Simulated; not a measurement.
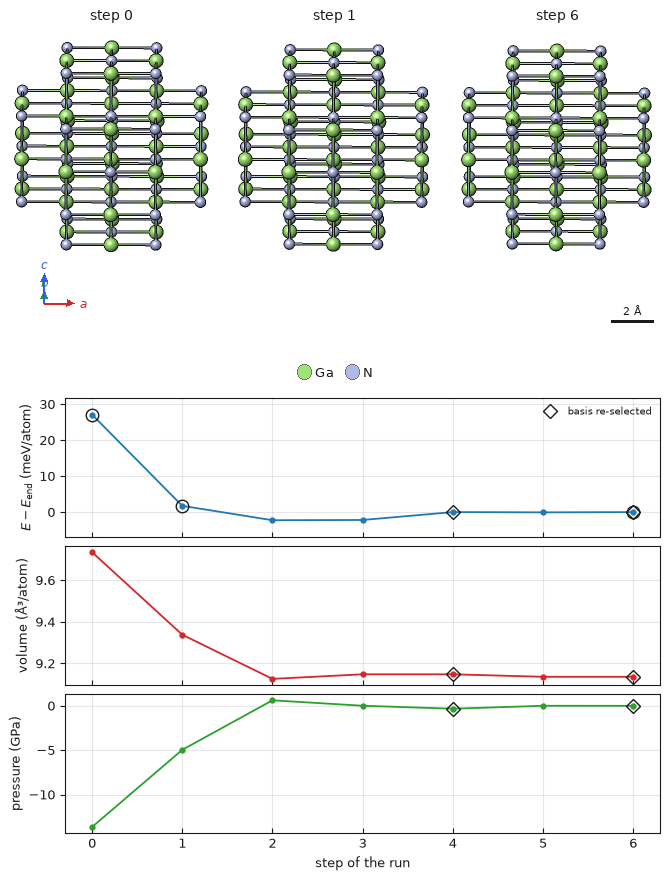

Frames of a relaxation of a crystal of GaN (set up in Fm-3m), marked on the history of the run. The picture is a ball-and-stick view of the conventional cell (4 times the calculation's cell), seen from a free direction. Lengths and directions refer to the drawn axes.

The run lets cell and atoms move.

Level of theory: Kohn-Sham DFT of a periodic cell, LDA, built-in PAW.

Input file:
```yaml
crystal:
  lattice:
    - [0.0, 2.135235, 2.135235]
    - [2.135235, 0.0, 2.135235]
    - [2.135235, 2.135235, 0.0]
  atoms:
    - { symbol: Ga, position: [0.0, 0.0, 0.0] }
    - { symbol: "N", position: [0.5, 0.5, 0.5] }
hamiltonian:
  xc: lda
  pseudopotentials: { kind: paw }
kpoints:
  mp_grid: { grid: [11, 11, 11] }
scf:
  occupations: { method: fermi_dirac, width: 0.05 }
output:
  forces: true
  stress: true
  eigenvalues: true
  write_density: true
  write_potential: true
  elf: true
  volumetric_format: npy
relax:
  f_tol: 0.01
  max_steps: 40
  cell: { stress_tol: 0.05 }
```

Run as
```bash
dft run input.yaml --threads 2 --pin off --max-ram 5632MiB --backend cpu --events-out ev --progress --plain --runs-dir out
```

Q: What happens along the run?

A: The atoms keep their places relative to the cell (all moves are under 0.005 Å). The drawn cell changes as follows: a = b = c 4.270 → 4.181 Å (−2.1 %); the volume changes by −6.2 %. Some distances before and after: Ga–N 2.135 → 2.090 Å. The space group stays Fm-3m (No. 225). Over 4 accepted moves (6 points after the start) the energy falls by 27.1 meV per atom. All forces vanish by symmetry, so only the cell relaxes. The pressure goes from −13.64 to −0.01 GPa. At 2 points the geometry stayed and the basis and grid were re-selected for the new cell (energy shift of 2.2 meV per atom at most each time). The run took 5.4 s on 2 threads of Arm Neoverse V1, on a shared host, peak memory 0.3 GiB. Energy changes below include the shifts from bases selected anew. From step 0 to 1: volume −4.1 %, energy −25.4 meV per atom. From step 1 to 6: volume −2.2 %, energy −1.7 meV per atom.
